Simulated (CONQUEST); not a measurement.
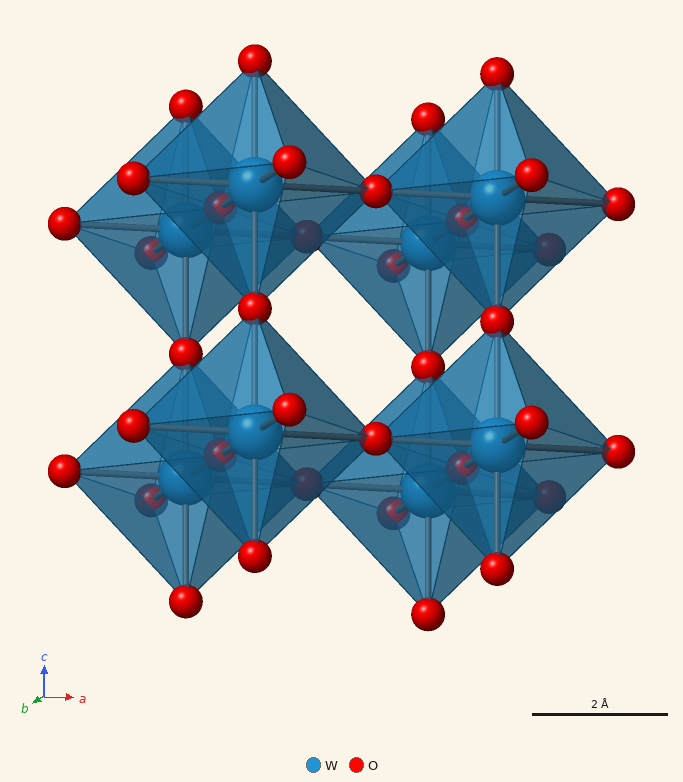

Figure 1. The structure (polyhedral view of the cell of the calculation, seen at an oblique angle; polyhedra are completed across the faces of the cell). An atom can appear more than once, as a periodic image.

WO3: single-point calculation at one volume of an equation of state

The run: single-point calculation at one volume of an equation of state of WO3 (Pm-3m, 4 atoms in the cell). Method and program: Kohn-Sham DFT of a periodic cell, PBEsol, PseudoDojo NC PBEsol, no spin polarisation (CONQUEST 1.3).

The structure derives from a Materials Project entry. It belongs to a series of runs on one base structure; here: volume scaled by 0.96.

**Output**
```
Simulation cell dimensions:     7.0955 a0 x     7.0955 a0 x     7.0955 a0

      Atomic coordinates (a0)
         Atom         X         Y         Z  Species
            1    0.0000    0.0000    0.0000        1
            2    0.0000    0.0000    3.5477        2
            3    0.0000    3.5477    0.0000        2
            4    3.5477    0.0000    0.0000        2

         Monkhorst-Pack mesh:   7 x   7 x   7 gamma-centred
        This calculation includes non-local pseudopotentials,
         with a maximum core radius of      7.87260436

    Job title: WO3
    Job to be run: static calculation

    Ground state search:
      Support functions represented with PAO basis
      1:1 PAO to SF mapping
      Non-spin-polarised electrons
      Solving for the K matrix using diagonalisation
      Using Fermi-Dirac smearing

    Integration grid size:     40 x   40 x   40

    Integration grid spacing:  0.177 a0 x 0.177 a0 x 0.177 a0

    Number of species:  2
    --------------------------------------------------------
    |   #  mass (au)  Charge (e)  SF Rad (a0)  NSF  Label  |
    --------------------------------------------------------
    |   1    183.850      14.000        8.160   19  W      |
    |   2     16.000       6.000        5.144   13  O      |
    --------------------------------------------------------
          SCF tolerance:                 0.00000100
          SCF iterations:               100

    LibXC version:  6. 2. 2
    Using the GGA functional Perdew, Burke & Ernzerhof SOL
    Using the GGA functional Perdew, Burke & Ernzerhof SOL

           radial cut-off to be used is taken to be max PAO cut-off radius for this species:    7.872604

           greatest ang. mom. for making density from PAOs:  2

           radial cut-off to be used is taken to be max PAO cut-off radius for this species:    4.856058

           greatest ang. mom. for making density from PAOs:  2
    Minimum blocs/proc is     1000. Maximum blocs/proc is     1000
    set_atom_dens: In set_atomic_density, electrons :      32.000000000000
 matrix_size & matrix_size_padH =           58          58

    Screened ion int: energy:     -92.394264512983 Ha

    new_SC_potl: Starting.  Tolerance:  0.10000E-05

    PulayMixSC: Starting Pulay mixing, A_up =  0.500 A_dn =  0.500
    PulayMixSC: Spin non-polarised calculation.
          Harris-Foulkes Energy            :      -125.473942982772940 Ha
          (TS=0 as O(N) or entropic contribution is negligible)
          DFT Total Energy                 :      -124.837390728300647 Ha
          Total number of electrons        :        32.000000000000611
    PulayMixSC: Pulay iteration     1 residual:              0.11848E-01
          Harris-Foulkes Energy            :      -125.408776052135750 Ha
          GroundState Energy (E-(1/2)TS)   :      -125.409332740155492 Ha
          Free Energy (E-TS)               :      -125.409889428175234 Ha
          DFT Total Energy                 :      -124.749734630966714 Ha
          Total number of electrons        :        32.000002485162113
    PulayMixSC: Pulay iteration     2 residual:              0.12089E-01
          Harris-Foulkes Energy            :      -125.281850621845820 Ha
          GroundState Energy (E-(1/2)TS)   :      -125.281850631587574 Ha
          Free Energy (E-TS)               :      -125.281850641329328 Ha
          DFT Total Energy                 :      -125.261293726523988 Ha
          Total number of electrons        :        32.000002313332061
    PulayMixSC: Pulay iteration     3 residual:              0.20275E-02
          Harris-Foulkes Energy            :      -125.276073815777082 Ha
          GroundState Energy (E-(1/2)TS)   :      -125.276112960374689 Ha
          Free Energy (E-TS)               :      -125.276152104972283 Ha
          DFT Total Energy                 :      -125.275673274738139 Ha
          Total number of electrons        :        32.000002900042311
    PulayMixSC: Pulay iteration     4 residual:              0.67463E-03
          Harris-Foulkes Energy            :      -125.275995278522771 Ha
          GroundState Energy (E-(1/2)TS)   :      -125.276040035469151 Ha
          Free Energy (E-TS)               :      -125.276084792415546 Ha
          DFT Total Energy                 :      -125.275673000222312 Ha
          Total number of electrons        :        32.000001821794442
    PulayMixSC: Pulay iteration     5 residual:              0.21519E-03
          Harris-Foulkes Energy            :      -125.275946674593484 Ha
          GroundState Energy (E-(1/2)TS)   :      -125.275971602871152 Ha
          Free Energy (E-TS)               :      -125.275996531148834 Ha
          DFT Total Energy                 :      -125.275946624976640 Ha
          Total number of electrons        :        32.000000813086700
    PulayMixSC: Pulay iteration     6 residual:              0.92472E-05
          Harris-Foulkes Energy            :      -125.275948257573845 Ha
          GroundState Energy (E-(1/2)TS)   :      -125.275972147893768 Ha
          Free Energy (E-TS)               :      -125.275996038213691 Ha
          DFT Total Energy                 :      -125.275947106363901 Ha
          Total number of electrons        :        32.000002082447324
    PulayMixSC: Pulay iteration     7 residual:              0.13919E-04
          Harris-Foulkes Energy            :      -125.275946013198592 Ha
          GroundState Energy (E-(1/2)TS)   :      -125.275970850622357 Ha
          Free Energy (E-TS)               :      -125.275995688046123 Ha
          DFT Total Energy                 :      -125.275946010964347 Ha
          Total number of electrons        :        32.000000570058567
    PulayMixSC: Pulay iteration     8 residual:              0.62769E-06
    PulayMixSC: Reached SCF tolerance of  0.62769E-06 after      8 iterations
      | Number of electrons      =        32.000001
      |* band energy as 2Tr[K.H] =       -29.181668933565497 Ha
      |  screened ion-ion energy =       -92.394264512983113 Ha
      |  Ha correction           =        -0.167659074103570 Ha
      |  XC correction           =        -3.532329097190822 Ha
      | GS Energy as E-(1/2)TS   =      -125.275970850622357 Ha
      | Free Energy as E-TS      =      -125.275995688046123 Ha
      |* Harris-Foulkes energy   =      -125.275946013198592 Ha
      |* DFT total energy        =      -125.275946010964347 Ha
      |  estimated accuracy      =        -0.000000002234245 Ha

    force: Forces on atoms (Ha/a0)
    force:  Atom   X              Y              Z
    force:     1  -0.0000000000   0.0000000000  -0.0000000000
    force:     2   0.0000000000   0.0000000000  -0.0000000000
    force:     3  -0.0000000000  -0.0000000000  -0.0000000000
    force:     4  -0.0000000000   0.0000000000  -0.0000000000

    force: Maximum force :        0.00000000(Ha/a0) on atom         1 in z direction
    force: Force Residual:        0.00000000 Ha/a0
    force: Total stress:        -17.63456843     0.00000000     0.00000000 GPa
                             0.00000000   -17.63456843     0.00000000
                             0.00000000     0.00000000   -17.63456843
    force: Average pressure:     17.63456843 GPa

    force: Finished force
    get_E_and_F: Change in energy during last step of electronic optimisation:  0.22444E-05

    BIBLIOGRAPHY: Please consider citing the following references in the conquest.bib file

    CONQUEST:         Bowler2002pt, Miyazaki2004, Nakata2020
    Basis:            Bowler2019
    DM:               Bowler:2006xr
    Pseudopotentials: Hamann2013, Bowler2019
    XC references from LibXC:
```

**File coords.dat**
```
    7.0954741953     0.0000000000     0.0000000000
    0.0000000000     7.0954741953     0.0000000000
    0.0000000000     0.0000000000     7.0954741953
4
  0.0000000000   0.0000000000   0.0000000000 1 T T T
  0.0000000000   0.0000000000   0.5000000000 2 T T T
  0.0000000000   0.5000000000   0.0000000000 2 T T T
  0.5000000000   0.0000000000   0.0000000000 2 T T T
```

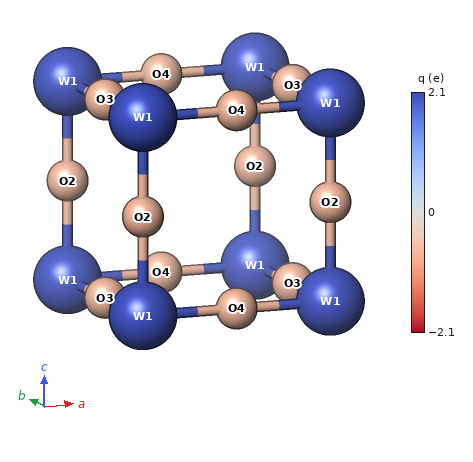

Figure 2. Mulliken charges, as the colour of each atom (ball-and-stick view of the cell of the calculation, seen slightly off an axis; atoms are numbered from 1 in the order of the input; Mulliken charges depend strongly on the basis). By element: W +2.04 and O −0.68 e.

The run was set up as follows.

**Input**
```
IO.Title WO3
IO.Coordinates coords.dat
IO.FractionalAtomicCoords T
IO.Iprint 2
IO.Iprint_init 1
General.NumberOfSpecies 2
General.PseudopotentialType hamann
AtomMove.TypeOfRun static
AtomMove.FullStress T
Grid.PointsAlongX 40
Grid.PointsAlongY 40
Grid.PointsAlongZ 40
DM.SolutionMethod diagon
Diag.MPMesh T
Diag.GammaCentred T
Diag.MPMeshX 7
Diag.MPMeshY 7
Diag.MPMeshZ 7
Diag.kT 0.00183747
minE.SCTolerance 1e-6
SC.MaxIters 100
IO.AtomChargeOutput T
%block ChemicalSpeciesLabel
1 183.850 W
2 16.000 O
%endblock
```

Launched with:
```bash
OMP_NUM_THREADS=1 Conquest
```

**Key numbers**

```csv
quantity,value
outcome,converged
space group (tolerance 0.01 Å),Pm-3m (221)
electrons treated,32
free energy,−3408.9335 eV
gap on the k-point mesh,0.41 eV
pressure,17.63 GPa
largest force (length of the vector),under 0.001 eV/Å
hardware,"1 thread of Intel Xeon @ 2.50GHz (Skylake/Cascade Lake), 189 GiB of memory available, shared host"
wall time,3.7 min
peak memory,0.52 GiB
```

**Remarks**

Spin–orbit coupling is left out, which matters for W. The cell is under a pressure of 17.6 GPa at this level, so it is not at its equilibrium volume.
